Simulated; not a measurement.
# Ga₃As₂P: single-point calculation

- system: Ga₃As₂P (Imm2, 12 atoms in the cell)
- method: DFT, PBE, plane waves, PAW, no spin polarisation

The structure derives from a Materials Project entry.

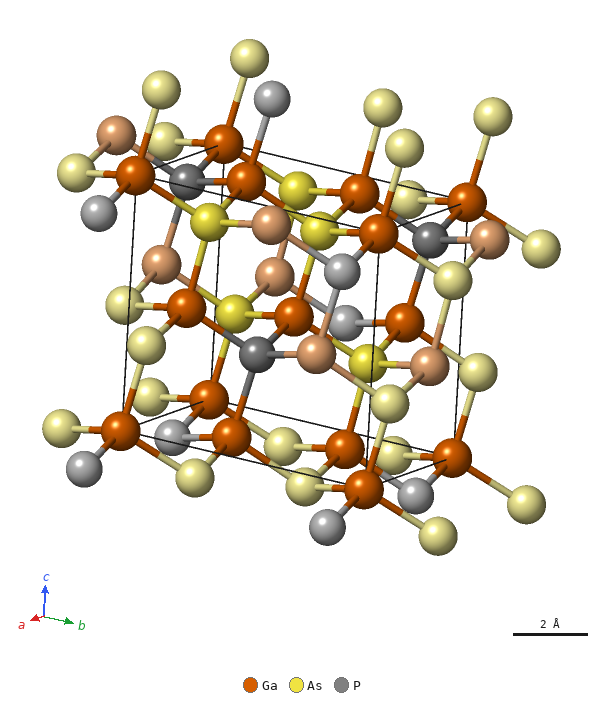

*The structure (ball-and-stick view of the reduced cell, seen slightly off an axis; neighbours outside the cell are drawn fainter).*

Near neighbours in the crystal (not all of them lie inside the picture): Ga has 3 As at 2.47 to 2.49 Å and 1 P at 2.39 Å; Ga has 2 As at 2.48 Å and 2 P at 2.41 Å; As has 4 Ga at 2.47 to 2.49 Å; P has 4 Ga at 2.39 to 2.41 Å.

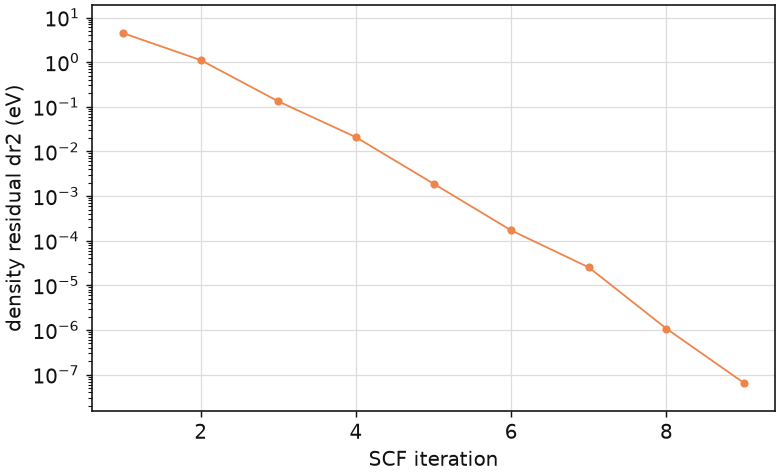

*Convergence of the self-consistent field: density residual dr2 against the SCF iteration.*

The residual falls at every step.

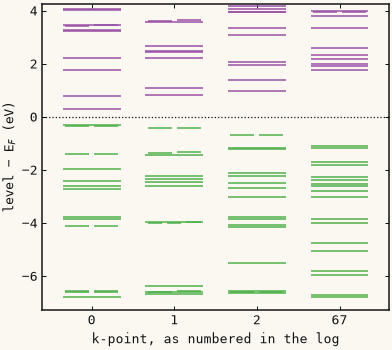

*Kohn–Sham levels near the Fermi level (dotted) at the few k-points that the log prints; levels within 0.02 eV of each other stand side by side.*

Among these points the highest filled and lowest empty levels are 0.58 eV apart, which is the gap on the mesh.

The input that produced these results follows, with the program's output.

## The input
```yaml
crystal:
  lattice:
    - [-5.6642429165, -2.8316774226, -2.8316774226]
    - [-2.8321214583, -5.6621115798, 2.8304341572]
    - [-5.6642314834, 2.8316659895, 2.8316659895]
  atoms:
    - { symbol: Ga, position: [0.1743061371, 0.6572285606, 0.502918182] }
    - { symbol: Ga, position: [0.8275105475, 0.3333333333, 0.4941757594] }
    - { symbol: Ga, position: [0.4982013644, 0.009438106, 0.502918182] }
    - { symbol: Ga, position: [0.3275105475, 0.3333333333, -0.0058242406] }
    - { symbol: Ga, position: [0.9982013644, 0.009438106, 0.002918182] }
    - { symbol: Ga, position: [0.6743061371, 0.6572285606, 0.002918182] }
    - { symbol: As, position: [0.2921498417, 0.6653351748, 0.1248189071] }
    - { symbol: P, position: [0.9586804262, 0.3333333333, 0.1253500625] }
    - { symbol: As, position: [0.6241516831, 0.0013314919, 0.1248189071] }
    - { symbol: P, position: [0.4586804262, 0.3333333333, 0.6253500625] }
    - { symbol: As, position: [0.1241516831, 1.0013314919, 0.6248189071] }
    - { symbol: As, position: [0.7921498417, 0.6653351748, 0.6248189071] }
basis:
  ecutwfc: 420
kpoints:
  mp_grid: { grid: [6, 6, 6] }
hamiltonian:
  xc: pbe
scf:
  occupations: { method: gaussian, width: 0.01 }
  initial_density: { chi_scale: 0.0 }
output:
  forces: true
  eigenvalues: true
  stress: true
```

Command:
```bash
dft run input.yaml --threads 2 --pin off --max-ram 5120MiB --backend cpu --events-out ev --progress --plain --runs-dir out
```

## The program's output
```
Engine: dft, aarch64-unknown-linux-gnu
Pseudopotentials: kind: paw
Pseudopotential: Ga, paw, valence charge 13, recommended cutoff 420 eV (normal), Ga.paw
Pseudopotential: As, paw, valence charge 15, recommended cutoff 420 eV (normal), As.paw
Pseudopotential: P, paw, valence charge 5, recommended cutoff 420 eV (normal), P.paw
Functional definition: PBE
  parameter kappa = 0.804
  parameter beta = 0.06672455060314922
  exchange = pbe_x(kappa = kappa, mu = beta*pi^2/3)
  correlation = pbe_c(beta = beta)
Crystal: 12 atoms, lattice volume = 272.428 Å³
Basis set: ecut = 420 eV, 5333 PW (Γ), exchange–correlation on 96×96×96 points (8 copies of the dense FFT grid, shifted against one another)
Bands: 89, of which v1, the nominal top of the filled ones, is band 74 counted from 1 (73 counted from 0)
Symmetry: 4 space group operations
Space group: Imm2 (ITA 44), of the structure as read, at distance tolerance 6.5e-5 Å
k-points: 68 of 216 (time reversal used)
Non-local potential: Ga, projectors of the file, l = 0: 2, l = 1: 2, l = 2: 3, l = 3: 1
Non-local potential: As, projectors of the file, l = 0: 2, l = 1: 2, l = 2: 3, l = 3: 1
Non-local potential: P, projectors of the file, l = 0: 2, l = 1: 2, l = 2: 2
PAW form: soft (Blöchl's): semilocal exchange-correlation on the pseudo side does not see the compensation charge
PAW one-centre angular grid: Ga, 590 points (default); XC on 64 Gauss nodes
PAW one-centre angular grid: As, 590 points (default); XC on 64 Gauss nodes
PAW one-centre angular grid: P, 110 points (default); XC on 64 Gauss nodes
Initial density: superposition of atomic densities (chi_scale 0, normalization cell)
Initial wavefunctions: pseudopotential atomic-orbital guess
Functional: x = pbe(κ = 0.804, μ = 0.2195149727645171), c = pbe(β = 0.06672455060314922)
SCF iter   1: F=—  HF=-43639.510573 eV  |F-HF|=—  |Δ(HF+E_count)|=         —  Δρ=3.80e-2  dr2=4.46e0  ethr=3.10e-3  ⟨swp⟩=6.2  Hψ=24324  notcnv=0  defer=29
preconditioner: auto → Resta (q_TF=auto, 2.464 Å⁻¹)  ε∞=3.9  [insulator: Δε(μ)=0.736 eV  Ē_g=13.623 eV  σ=0.010 eV  W_gap=1.00  n_scr=72 (ndim 8)  ℏωp=23.4 eV  f_vac=0.000  D(μ)=0.00/eV (n_scr^D=0)  ε∞_Penn≈3.9]
SCF iter   2: F=—  HF=-43638.644506 eV  |F-HF|=—  |Δ(HF+E_count)|=   8.66e-1  Δρ=2.18e-2  dr2=1.11e0  ethr=3.02e-3  ⟨swp⟩=2.9  Hψ=10753  notcnv=0  defer=548
SCF iter   3: F=—  HF=-43638.551606 eV  |F-HF|=—  |Δ(HF+E_count)|=   9.29e-2  Δρ=6.88e-3  dr2=1.32e-1  ethr=7.47e-4  ⟨swp⟩=2.6  Hψ=9720  notcnv=0  defer=548
SCF iter   4: F=—  HF=-43638.490154 eV  |F-HF|=—  |Δ(HF+E_count)|=   6.15e-2  Δρ=2.30e-3  dr2=2.08e-2  ethr=8.89e-5  ⟨swp⟩=3.0  Hψ=10128  notcnv=0  defer=548
SCF iter   5: F=—  HF=-43638.497867 eV  |F-HF|=—  |Δ(HF+E_count)|=   7.71e-3  Δρ=7.05e-4  dr2=1.89e-3  ethr=1.40e-5  ⟨swp⟩=3.1  Hψ=11269  notcnv=0  defer=344
automatic band count: iteration 5 solves 86 bands in place of 89: the levels show a gap, and the empty bands left out lie too high to hold charge; the band table lists the bands solved (type scf.n_extra_bands for more)
SCF iter   6: F=—  HF=-43638.500512 eV  |F-HF|=—  |Δ(HF+E_count)|=   2.64e-3  Δρ=2.27e-4  dr2=1.70e-4  ethr=1.28e-6  ⟨swp⟩=3.2  Hψ=11437  notcnv=0  defer=344
SCF iter   7: F=—  HF=-43638.500849 eV  |F-HF|=—  |Δ(HF+E_count)|=   3.38e-4  Δρ=9.20e-5  dr2=2.52e-5  ethr=1.15e-7  ⟨swp⟩=2.0  Hψ=11002  notcnv=0  defer=344
SCF iter   8: F=—  HF=-43638.500928 eV  |F-HF|=—  |Δ(HF+E_count)|=   7.92e-5  Δρ=2.29e-5  dr2=1.07e-6  ethr=1.71e-8  ⟨swp⟩=2.1  Hψ=10885  notcnv=0  defer=344
SCF iter   9: F=-43638.500931 eV  HF=-43638.500931 eV  |F-HF|=2.44e-7  |Δ(HF+E_count)|=   2.90e-6  Δρ=5.26e-6  dr2=6.48e-8  ethr=6.76e-11  ⟨swp⟩=10.2  Hψ=28856  notcnv=0
SCF 1 converged in 9 iterations: F = -43638.500931 eV  dr2 = 6.48e-8
  greatest PAW one-centre occupation: 0.999 electrons in one spin orbital (limit 2), on the As atom at site 11 (counted from 0), in its partial waves of l = 2
SCF converged after 9 iterations
Free energy (F): -43638.500931 eV
Harris-Foulkes:  -43638.500931 eV  (|F-HF|=2.44e-7)
Internal energy: -43638.500931 eV  (E = F + TS)
E sigma→0 (E₀):  -43638.500931 eV
Fermi energy:    7.644149 eV
--- Per-component energies (eV) ---
  E_band       = -1437.248665
  E_kinetic    = 1243.375256
  E_local      = -20849.953874  (includes V_loc(G=0)·N_el)
  E_nonlocal   = -65.466321
  E_hartree    = 10288.214058
  E_xc         = -851.872546
  E_vxc        = -783.257097  (∫ρ·V_xc dr)
  E_paw        = -20414.898023  (= ΣΔE_a)
  E_vpaw       = -1558.372591  (= ΣTr[D̂ρ^β])
  E_aug_tail   = -0.000673  (compensation charges beyond the density's cutoff)
  E_ewald      = -12987.898809
  E_smearing   = -0.000000  (= −TS)
  E_closure    = 0.000000  (closes the sum)
  Σ components = -43638.500931   (vs F -43638.500931, Δ=0.00e0)
--- Forces (eV/Å), atoms counted from 1 ---
  atom   1  Ga     0.00125713    -0.00087202     0.00087591
  atom   2  Ga    -0.00696960     0.00000222     0.00000222
  atom   3  Ga     0.00125713     0.00087591    -0.00087202
  atom   4  Ga    -0.00696960     0.00000222     0.00000222
  atom   5  Ga     0.00125713     0.00087591    -0.00087202
  atom   6  Ga     0.00125713    -0.00087202     0.00087591
  atom   7  As     0.00391911     0.00028084    -0.00028358
  atom   8  P     -0.00338072    -0.00000346    -0.00000346
  atom   9  As     0.00391911    -0.00028358     0.00028084
  atom  10  P     -0.00338072    -0.00000346    -0.00000346
  atom  11  As     0.00391911    -0.00028358     0.00028084
  atom  12  As     0.00391911     0.00028084    -0.00028358
  max |Σ_I F_I| component: 4.33e-6 eV/Å
--- Stress (GPa, compression-positive) ---
        0.006713       0.000014       0.000014
        0.000014       0.005022      -0.023591
        0.000014      -0.023591       0.005022
  P = ⅓ Tr σ = 0.0056 GPa (0.056 kbar)
--- Band table (eV; the first three rows and the last of 68) ---
  k-point 0: bands = ["-27.6646", "-27.6644", "-27.6642", "-27.6640", "-27.6636", "-27.6635", "-27.6635", "-27.6629", "-27.6628", "-27.6627", "-27.6623", "-27.6617", "-27.6563", "-27.6562", "-27.6557", "-27.6556", "-27.6547", "-27.6545", "-27.6545", "-27.6542", "-7.4199", "-7.4167", "-7.4054", "-7.4048", "-7.3858", "-7.3427", "-7.3285", "-7.3215", "-7.3183", "-7.3163", "-7.2987", "-7.2983", "-7.2938", "-7.2856", "-7.2847", "-7.2825", "-7.2800", "-7.2755", "-7.2732", "-7.2723", "-7.2672", "-7.2603", "-7.2387", "-7.2346", "-7.2305", "-7.2295", "-7.2276", "-7.2267", "-7.2255", "-7.2235", "-5.0455", "-3.3303", "-2.8636", "-2.8488", "-2.6557", "-2.6521", "0.8422", "1.0455", "1.0474", "1.0677", "1.0736", "3.5346", "3.5356", "3.7873", "3.8706", "4.9254", "5.0545", "5.2366", "5.6627", "6.2426", "6.2545", "7.3032", "7.3095", "7.3522", "7.9361", "8.4121", "9.4263", "9.8493", "10.8937", "10.9259", "11.0839", "11.1025", "11.1135", "11.6783", "11.7090", "11.9626"]
  k-point 1: bands = ["-27.6646", "-27.6644", "-27.6642", "-27.6641", "-27.6635", "-27.6635", "-27.6634", "-27.6629", "-27.6628", "-27.6627", "-27.6624", "-27.6618", "-27.6562", "-27.6562", "-27.6557", "-27.6556", "-27.6547", "-27.6545", "-27.6545", "-27.6542", "-7.4189", "-7.4160", "-7.4061", "-7.4053", "-7.3828", "-7.3450", "-7.3267", "-7.3220", "-7.3195", "-7.3158", "-7.2982", "-7.2972", "-7.2927", "-7.2869", "-7.2857", "-7.2855", "-7.2804", "-7.2740", "-7.2732", "-7.2727", "-7.2665", "-7.2618", "-7.2380", "-7.2342", "-7.2307", "-7.2301", "-7.2274", "-7.2270", "-7.2259", "-7.2238", "-4.9658", "-3.5124", "-2.8620", "-2.8500", "-2.6579", "-2.6562", "0.9831", "1.0268", "1.0575", "1.0757", "1.2768", "3.6516", "3.6617", "3.6702", "3.6750", "5.0195", "5.1825", "5.2917", "5.4251", "6.2123", "6.2952", "6.3109", "7.2063", "7.2122", "8.4660", "8.7197", "9.8627", "10.0781", "10.1317", "10.3217", "11.2311", "11.2604", "11.2758", "11.9613", "11.9691", "12.5896"]
  k-point 2: bands = ["-27.6645", "-27.6644", "-27.6643", "-27.6642", "-27.6634", "-27.6634", "-27.6633", "-27.6629", "-27.6628", "-27.6625", "-27.6625", "-27.6619", "-27.6561", "-27.6561", "-27.6558", "-27.6558", "-27.6546", "-27.6545", "-27.6545", "-27.6543", "-7.4168", "-7.4149", "-7.4072", "-7.4065", "-7.3742", "-7.3519", "-7.3231", "-7.3222", "-7.3220", "-7.3155", "-7.2968", "-7.2948", "-7.2920", "-7.2896", "-7.2892", "-7.2887", "-7.2783", "-7.2730", "-7.2729", "-7.2725", "-7.2663", "-7.2653", "-7.2361", "-7.2335", "-7.2317", "-7.2315", "-7.2277", "-7.2270", "-7.2266", "-7.2244", "-4.7333", "-3.9260", "-2.8587", "-2.8528", "-2.6628", "-2.6584", "1.0093", "1.0414", "1.0461", "1.0710", "2.1372", "3.5045", "3.5643", "3.7964", "3.8607", "4.6173", "4.9712", "5.1330", "5.3977", "5.5242", "6.4463", "6.4668", "6.9600", "6.9621", "8.6211", "9.0151", "9.5883", "9.7041", "10.7284", "10.9889", "11.5762", "11.6070", "11.6973", "11.8206", "11.9957", "11.9964"]
  k-point 67: bands = ["-27.6646", "-27.6645", "-27.6644", "-27.6641", "-27.6634", "-27.6634", "-27.6632", "-27.6631", "-27.6629", "-27.6625", "-27.6623", "-27.6620", "-27.6562", "-27.6560", "-27.6558", "-27.6558", "-27.6546", "-27.6546", "-27.6545", "-27.6542", "-7.4208", "-7.4124", "-7.4111", "-7.3951", "-7.3739", "-7.3707", "-7.3302", "-7.3188", "-7.3140", "-7.3068", "-7.3015", "-7.2930", "-7.2921", "-7.2913", "-7.2896", "-7.2894", "-7.2790", "-7.2745", "-7.2709", "-7.2687", "-7.2680", "-7.2653", "-7.2371", "-7.2368", "-7.2354", "-7.2309", "-7.2255", "-7.2250", "-7.2235", "-7.2231", "-4.1421", "-3.9475", "-3.5638", "-3.3214", "-2.7134", "-2.5091", "0.8728", "0.9465", "1.6869", "1.8491", "2.5755", "2.8731", "3.6601", "3.8013", "4.6044", "4.8498", "5.0203", "5.0947", "5.2602", "5.3851", "5.8464", "5.9469", "6.4605", "6.5481", "9.4210", "9.5512", "9.6294", "9.8257", "9.9571", "10.2325", "10.9733", "11.4471", "11.5804", "11.5917", "11.6362", "12.3272"]
```

## Summary

| quantity | value |
| --- | --- |
| outcome | converged |
| space group (tolerance 0.01 Å) | Imm2 (44) |
| electrons treated | 148 |
| free energy | −43638.5009 eV |
| Fermi energy | 7.644 eV |
| gap on the k-point mesh | 0.58 eV |
| pressure | 0.01 GPa |
| largest force (length of the vector) | 0.007 eV/Å |
| hardware | 2 threads of Arm Neoverse V1, 24 GiB of memory available, shared host |
| wall time | 1.9 min (CPU time 3.7 min) |
| peak memory | 1.3 GiB |

Settings noted for this run: scf.initial_density.chi_scale set to 0.0.
